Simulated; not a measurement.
# Al₂Ru: a changed input and its effect

System: Al₂Ru (I4/mmm, 3 atoms in the cell).
Method of the first run: DFT PBEsol, scalar-relativistic, plane waves, PAW, PAW set soft_1, spin-polarised.

The structure derives from a Materials Project entry. Text and figures count atoms from 1; the logs count them from 0 in places.

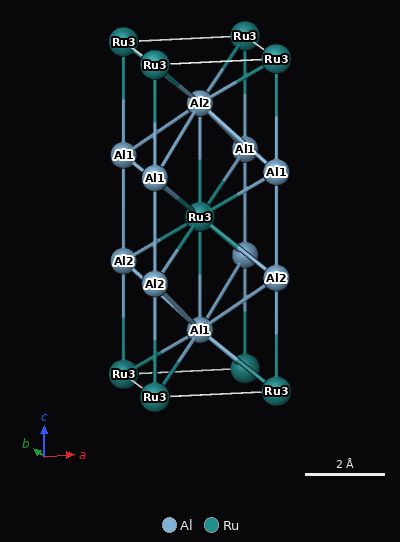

Figure 1. The input geometry (ball-and-stick view of the cell 2 times as large as that of the calculation, set on its symmetry axes, seen slightly off an axis; atoms are numbered from 1 in the order of the input). An atom can appear more than once, as a periodic image.

## Input, the first run
```yaml
crystal:
  lattice:
    - [-1.602846072, 1.602846072, 4.3249320121]
    - [1.602846072, -1.602846072, 4.3249320121]
    - [1.602846072, 1.602846072, -4.3249320121]
  atoms:
    - { symbol: Al, position: [0.6590805105, 0.6590805105, 0.0] }
    - { symbol: Al, position: [0.3409194895, 0.3409194895, 0.0] }
    - { symbol: Ru, position: [0.0, 0.0, 0.0], spin: 0.75 }
basis:
  ecutwfc: 420
kpoints:
  mp_grid: { grid: [20, 20, 20] }
hamiltonian:
  xc: pbesol
  pseudopotentials: { kind: paw, paw: { folder: soft_1 } }
scf:
  occupations: { method: gaussian, width: 0.15 }
  lower_state_search: "off"
output:
  forces: true
  stress: true
  eigenvalues: true
  populations: true
magnetization:
  spin_polarized: true
  initial_magnetization: 0.75
  spin_locking: { lock_magnetization: hard }
```

Launched with:
```bash
dft run input.yaml --threads 4 --pin off --max-ram 8192MiB --backend cpu --events-out ev --progress --plain --runs-dir out
```

Hardware: 4 threads of Arm Neoverse V2, 24 GiB of memory available, shared host.

## Output, shortened to warnings, some set-up lines, iterations and results (the first run)
```
Warning: [file] the record states the generating functional pbe (its physics header spells it `PBE`), which answers neither for hamiltonian.xc's functional nor for the pbesol family's — results may be inconsistent (PPs are generated against a specific XC)
Warning: [file] the record states the generating functional pbe (its physics header spells it `PBE`), which answers neither for hamiltonian.xc's functional nor for the pbesol family's — results may be inconsistent (PPs are generated against a specific XC)
Warning: output.stress: scf.convergence.dr2_threshold = 1e-7 eV (the SCF's general default) is looser than the 3e-10 eV advised for a printed stress (1e-10 eV for each atom of the cell: 3). What an SCF threshold leaves in a stress goes as its square root, and in the free energy as the threshold itself, and one threshold admits the most on a small cell: of the crystals measured, under no hybrid …
Basis set: ecut = 420 eV, 875 PW (Γ), FFT grids on a1+a3, a2+a3, a3, exchange–correlation on 48×48×72 points (8 copies of the dense FFT grid, shifted against one another)
Symmetry: 16 space group operations
k-points: 641 of 8000
Initial density: superposition of atomic densities (chi_scale 0.1, normalization cell, long waves kept (reshape's long-wave potential 0.00 eV rms))
[...]
SCF iter   1: F=—  HF=-6868.051953 eV  |F-HF|=—  |Δ(HF+E_count)|=         —  Δρ=5.22e-2 (↑5.22e-2 ↓4.13e-2)  dr2=5.02e0  dr2_m=4.14e-2  M=0.750 μB ∫|m|=0.758 μB  β_m=0.30  …
SCF iter   2: F=—  HF=-6867.311357 eV  |F-HF|=—  |Δ(HF+E_count)|=   7.41e-1  Δρ=2.08e-2 (↑2.08e-2 ↓1.86e-2)  dr2=4.68e-1  dr2_m=3.70e-2  M=0.750 μB ∫|m|=0.751 μB  β_m=0.36  …
SCF iter   3: F=—  HF=-6867.225107 eV  |F-HF|=—  |Δ(HF+E_count)|=   8.63e-2  Δρ=1.33e-2 (↑1.07e-2 ↓1.33e-2)  dr2=1.95e-1  dr2_m=1.70e-2  M=0.750 μB ∫|m|=0.751 μB  β_m=0.68  …
SCF iter   4: F=—  HF=-6867.159549 eV  |F-HF|=—  |Δ(HF+E_count)|=   6.56e-2  Δρ=2.04e-3 (↑1.43e-3 ↓2.04e-3)  dr2=8.66e-3  dr2_m=2.49e-4  M=0.750 μB ∫|m|=0.750 μB  β_m=0.77  …
SCF iter   5: F=—  HF=-6867.156947 eV  |F-HF|=—  |Δ(HF+E_count)|=   2.60e-3  Δρ=5.33e-4 (↑3.30e-4 ↓5.33e-4)  dr2=2.19e-4  dr2_m=2.22e-5  M=0.750 μB ∫|m|=0.750 μB  β_m=0.88  …
SCF iter   6: F=—  HF=-6867.156924 eV  |F-HF|=—  |Δ(HF+E_count)|=   2.24e-5  Δρ=1.07e-4 (↑7.42e-5 ↓1.07e-4)  dr2=2.02e-5  dr2_m=4.76e-7  M=0.750 μB ∫|m|=0.750 μB  β_m=0.94  …
SCF iter   7: F=—  HF=-6867.156918 eV  |F-HF|=—  |Δ(HF+E_count)|=   5.89e-6  Δρ=1.83e-5 (↑1.09e-5 ↓1.83e-5)  dr2=4.66e-7  dr2_m=2.45e-8  M=0.750 μB ∫|m|=0.750 μB  β_m=0.97  …
SCF iter   8: F=-6867.156918 eV  HF=-6867.156918 eV  |F-HF|=3.17e-8  |Δ(HF+E_count)|=   1.13e-7  Δρ=3.90e-6 (↑3.47e-6 ↓3.90e-6)  dr2=3.72e-8  dr2_m=2.99e-10  M=0.750 μB …
SCF iter   9: F=-6867.156918 eV  HF=-6867.156918 eV  |F-HF|=9.55e-11  |Δ(HF+E_count)|=   5.14e-9  Δρ=6.51e-7 (↑4.24e-7 ↓6.51e-7)  dr2=2.34e-10  dr2_m=4.57e-11  M=0.750 μB …
SCF 1 converged in 9 iterations: F = -6867.156918 eV  dr2 = 2.34e-10
SCF converged after 9 iterations
Stability checked in part: among states of this total moment the steps that led to this state did not find it unstable. No probe was made; neither looks for a lower state of another moment (fixed_total_moment; see scf.lower_state_search)
an eigenvalue changed by more than its tolerance at an iteration that met the thresholds in force, so the SCF went on 1 time: the last check found none over its tolerance
Magnetization: 0.7500 μB (11.3750 up, 10.6250 down)
Absolute magnetization: 0.7504 μB (∫|ρ↑−ρ↓|, with the PAW one-centre terms)
Spin contamination: 0.0014 ħ² per cell (⟨S²⟩ above its minimum at these occupations)
Per-site moments (μB) at R_I (Å): [(0.05712187430535546, 1.0938388798309928), (0.05712187430535545, 1.0938388798309928), (0.4447268226606317, 1.0938388798309928)]
Free energy (F): -6867.156918 eV
Harris-Foulkes:  -6867.156918 eV  (|F-HF|=9.55e-11)
Internal energy: -6867.136867 eV  (E = F + TS)
E sigma→0 (E₀):  -6867.146892 eV
Entropy (-TS):   -0.020051 eV (-6.684 meV/atom)
Fermi energy:    12.515772 (↑ 13.157488, ↓ 11.874056) eV
--- Per-component energies (eV) ---
  E_band       = -167.797711
  E_kinetic    = 507.513376
  E_local      = -2230.342065  (includes V_loc(G=0)·N_el)
  E_nonlocal   = 436.648771
  E_hartree    = 844.162847
  E_xc         = -244.486745
  E_vxc        = -273.972114  (∫ρ·V_xc dr)
  E_paw        = -4354.942508  (= ΣΔE_a)
  E_vpaw       = -295.971564  (= ΣTr[D̂ρ^β])
  E_aug_tail   = 0.000594  (compensation charges beyond the density's cutoff)
  E_ewald      = -1825.982713
  E_core_change = 0.291575  (= ΣΔE_core)
  E_smearing   = -0.020051  (= −TS)
  E_closure    = 0.000000  (closes the sum)
  Σ components = -6867.156918   (vs F -6867.156918, Δ=0.00e0)
--- Forces (eV/Å), atoms counted from 1 ---
  atom   1  Al     0.00000000     0.00000000    -0.44879052
  atom   2  Al     0.00000000     0.00000000     0.44879052
  atom   3  Ru    -0.00000000     0.00000000     0.00000000
  max |Σ_I F_I| component: 1.11e-16 eV/Å
--- Stress (GPa, compression-positive) ---
       -9.019001       0.000000       0.000000
        0.000000      -9.019001       0.000000
        0.000000       0.000000     -13.166138
  P = ⅓ Tr σ = -10.4014 GPa (-104.014 kbar)
--- Löwdin populations: 3 sites ---
  site symbol       q [e]    m [muB]
     0     Al      2.9545     0.1366
     1     Al      2.9545     0.1366
     2     Ru     15.9492     0.4651
  spilling = 0.006443 (of n_electrons = 22.000000)
```

For the second run the input was changed thus:
```diff
-    - [-1.602846072, 1.602846072, 4.3249320121]
-    - [1.602846072, -1.602846072, 4.3249320121]
-    - [1.602846072, 1.602846072, -4.3249320121]
+    - [-1.5606369534, 1.5606369534, 4.2110398728]
+    - [1.5606369534, -1.5606369534, 4.2110398728]
+    - [1.5606369534, 1.5606369534, -4.2110398728]
-    - { symbol: Ru, position: [0.0, 0.0, 0.0], spin: 0.75 }
+    - { symbol: Ru, position: [0.0, 0.0, 0.0], spin: 0.562 }
-  initial_magnetization: 0.75
+  initial_magnetization: 0.5625
```

How does the second run compare with the first run?

The total moment is fixed by the input in the first run and the second run, so the state need not be the lowest. With the same functional and potentials, the second run lies 76.0 meV per atom lower. The net moment of the cell goes from 0.75 to 0.56 μB. The pressure goes from −10.40 to 1.23 GPa. The largest force goes from 0.449 to 0.205 eV/Å. The volume per atom goes from 14.82 to 13.68 Å³. The number of SCF iterations is the same. The plane waves at Γ go from 875 to 795.

## Output, shortened to warnings, some set-up lines, iterations and results (the second run)
```
Warning: [file] the record states the generating functional pbe (its physics header spells it `PBE`), which answers neither for hamiltonian.xc's functional nor for the pbesol family's — results may be inconsistent (PPs are generated against a specific XC)
Warning: [file] the record states the generating functional pbe (its physics header spells it `PBE`), which answers neither for hamiltonian.xc's functional nor for the pbesol family's — results may be inconsistent (PPs are generated against a specific XC)
Warning: output.stress: scf.convergence.dr2_threshold = 1e-7 eV (the SCF's general default) is looser than the 3e-10 eV advised for a printed stress (1e-10 eV for each atom of the cell: 3). What an SCF threshold leaves in a stress goes as its square root, and in the free energy as the threshold itself, and one threshold admits the most on a small cell: of the crystals measured, under no hybrid …
Basis set: ecut = 420 eV, 795 PW (Γ), FFT grids on a1+a3, a2+a3, a3, exchange–correlation on 48×48×64 points (8 copies of the dense FFT grid, shifted against one another)
Symmetry: 16 space group operations
k-points: 641 of 8000
Initial density: superposition of atomic densities (chi_scale 0.1, normalization cell, long waves kept (reshape's long-wave potential 0.00 eV rms))
[...]
SCF iter   1: F=—  HF=-6868.339387 eV  |F-HF|=—  |Δ(HF+E_count)|=         —  Δρ=5.42e-2 (↑5.42e-2 ↓4.39e-2)  dr2=4.91e0  dr2_m=2.83e-2  M=0.562 μB ∫|m|=0.565 μB  β_m=0.30  …
SCF iter   2: F=—  HF=-6867.568602 eV  |F-HF|=—  |Δ(HF+E_count)|=   7.71e-1  Δρ=2.33e-2 (↑2.33e-2 ↓1.99e-2)  dr2=5.53e-1  dr2_m=2.52e-2  M=0.562 μB ∫|m|=0.563 μB  β_m=0.37  …
SCF iter   3: F=—  HF=-6867.448515 eV  |F-HF|=—  |Δ(HF+E_count)|=   1.20e-1  Δρ=1.30e-2 (↑1.07e-2 ↓1.30e-2)  dr2=1.70e-1  dr2_m=1.12e-2  M=0.562 μB ∫|m|=0.563 μB  β_m=0.69  …
SCF iter   4: F=—  HF=-6867.387439 eV  |F-HF|=—  |Δ(HF+E_count)|=   6.11e-2  Δρ=1.96e-3 (↑1.44e-3 ↓1.96e-3)  dr2=6.95e-3  dr2_m=1.86e-4  M=0.562 μB ∫|m|=0.563 μB  β_m=0.77  …
SCF iter   5: F=—  HF=-6867.385032 eV  |F-HF|=—  |Δ(HF+E_count)|=   2.41e-3  Δρ=5.20e-4 (↑3.12e-4 ↓5.20e-4)  dr2=1.34e-4  dr2_m=2.16e-5  M=0.562 μB ∫|m|=0.562 μB  β_m=0.87  …
SCF iter   6: F=—  HF=-6867.385012 eV  |F-HF|=—  |Δ(HF+E_count)|=   2.00e-5  Δρ=1.20e-4 (↑7.20e-5 ↓1.20e-4)  dr2=1.94e-5  dr2_m=6.37e-7  M=0.563 μB ∫|m|=0.563 μB  β_m=0.93  …
SCF iter   7: F=—  HF=-6867.385007 eV  |F-HF|=—  |Δ(HF+E_count)|=   5.73e-6  Δρ=1.88e-5 (↑1.51e-5 ↓1.88e-5)  dr2=3.47e-7  dr2_m=2.77e-8  M=0.562 μB ∫|m|=0.562 μB  β_m=0.97  …
SCF iter   8: F=-6867.385007 eV  HF=-6867.385007 eV  |F-HF|=2.91e-8  |Δ(HF+E_count)|=   9.97e-8  Δρ=3.83e-6 (↑3.41e-6 ↓3.83e-6)  dr2=3.48e-8  dr2_m=4.51e-10  M=0.562 μB …
SCF iter   9: F=-6867.385007 eV  HF=-6867.385007 eV  |F-HF|=1.64e-10  |Δ(HF+E_count)|=   5.03e-9  Δρ=5.32e-7 (↑2.63e-7 ↓5.32e-7)  dr2=2.54e-10  dr2_m=2.14e-11  M=0.562 μB …
SCF 1 converged in 9 iterations: F = -6867.385007 eV  dr2 = 2.54e-10
SCF converged after 9 iterations
Stability checked in part: among states of this total moment the steps that led to this state did not find it unstable. No probe was made; neither looks for a lower state of another moment (fixed_total_moment; see scf.lower_state_search)
Magnetization: 0.5625 μB (11.2812 up, 10.7187 down)
Absolute magnetization: 0.5626 μB (∫|ρ↑−ρ↓|, with the PAW one-centre terms)
Spin contamination: 0.0006 ħ² per cell (⟨S²⟩ above its minimum at these occupations)
Per-site moments (μB) at R_I (Å): [(0.05143922666203878, 1.0650338836395499), (0.051439226662038734, 1.0650338836395499), (0.29078916536015514, 1.0650338836395499)]
Free energy (F): -6867.385007 eV
Harris-Foulkes:  -6867.385007 eV  (|F-HF|=1.64e-10)
Internal energy: -6867.368594 eV  (E = F + TS)
E sigma→0 (E₀):  -6867.376800 eV
Entropy (-TS):   -0.016413 eV (-5.471 meV/atom)
Fermi energy:    13.844396 (↑ 14.483151, ↓ 13.205641) eV
--- Per-component energies (eV) ---
  E_band       = -143.769118
  E_kinetic    = 512.787033
  E_local      = -2159.656341  (includes V_loc(G=0)·N_el)
  E_nonlocal   = 437.112124
  E_hartree    = 819.704689
  E_xc         = -246.844229
  E_vxc        = -277.014223  (∫ρ·V_xc dr)
  E_paw        = -4355.395704  (= ΣΔE_a)
  E_vpaw       = -296.408231  (= ΣTr[D̂ρ^β])
  E_aug_tail   = 0.000653  (compensation charges beyond the density's cutoff)
  E_ewald      = -1875.368395
  E_core_change = 0.291575  (= ΣΔE_core)
  E_smearing   = -0.016413  (= −TS)
  E_closure    = -0.000000  (closes the sum)
  Σ components = -6867.385007   (vs F -6867.385007, Δ=0.00e0)
--- Forces (eV/Å), atoms counted from 1 ---
  atom   1  Al     0.00000000     0.00000000    -0.20475841
  atom   2  Al    -0.00000000     0.00000000     0.20475841
  atom   3  Ru    -0.00000000     0.00000000     0.00000000
  max |Σ_I F_I| component: 5.55e-17 eV/Å
--- Stress (GPa, compression-positive) ---
        2.383759       0.000000       0.000000
        0.000000       2.383759       0.000000
        0.000000       0.000000      -1.069288
  P = ⅓ Tr σ = 1.2327 GPa (12.327 kbar)
--- Löwdin populations: 3 sites ---
  site symbol       q [e]    m [muB]
     0     Al      2.9389     0.1236
     1     Al      2.9389     0.1236
     2     Ru     15.9764     0.3038
  spilling = 0.006627 (of n_electrons = 22.000000)
```

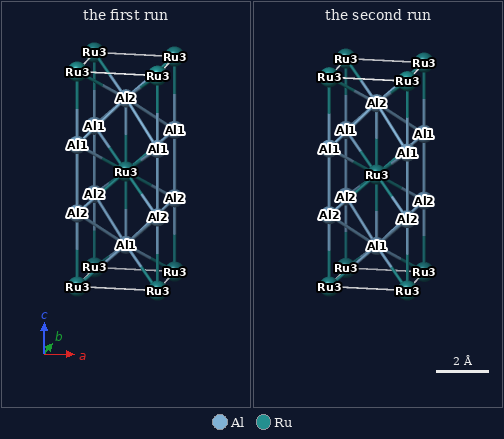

Figure 2. The two input geometries at one scale (ball-and-stick view of the cell 2 times as large as that of the calculation, set on its symmetry axes, seen slightly off an axis). No atom moves by more than 0.005 Å relative to the cell. Cell: a = b 3.206 → 3.121 Å (−2.6 %), c 8.650 → 8.422 Å (−2.6 %). Volume −7.7 %. Among the contacts that change: Al1–Ru3 2.949 → 2.871 Å, Al1–Al2 2.759 → 2.686 Å.

## The two runs side by side

| quantity | the first run | the second run |
| --- | --- | --- |
| outcome | converged | converged |
| free energy per atom (eV) | −2289.0523 | −2289.1283 |
| energy per atom, smearing taken to zero (eV) | −2289.0490 | −2289.1256 |
| gap on the mesh (eV) | 0.00 | 0.00 |
| net moment of the cell (μB) | 0.75 | 0.56 |
| absolute moment of the cell (μB) | 0.75 | 0.56 |
| pressure (GPa) | −10.40 | 1.23 |
| volume per atom (Å³) | 14.82 | 13.68 |
| largest force (eV/Å) | 0.449 | 0.205 |
| SCF iterations | 9 | 9 |
| irreducible k-points | 641 | 641 |
| plane waves at Γ | 875 | 795 |
| wall time (shared host) | 18 s | 15 s |

For both runs: Warnings: the PAW datasets were made with another functional; the SCF threshold is looser than advised for the printed stress. For the first run: The cell is under a tension of 10.4 GPa at this level, so it is not at its volume of zero pressure.
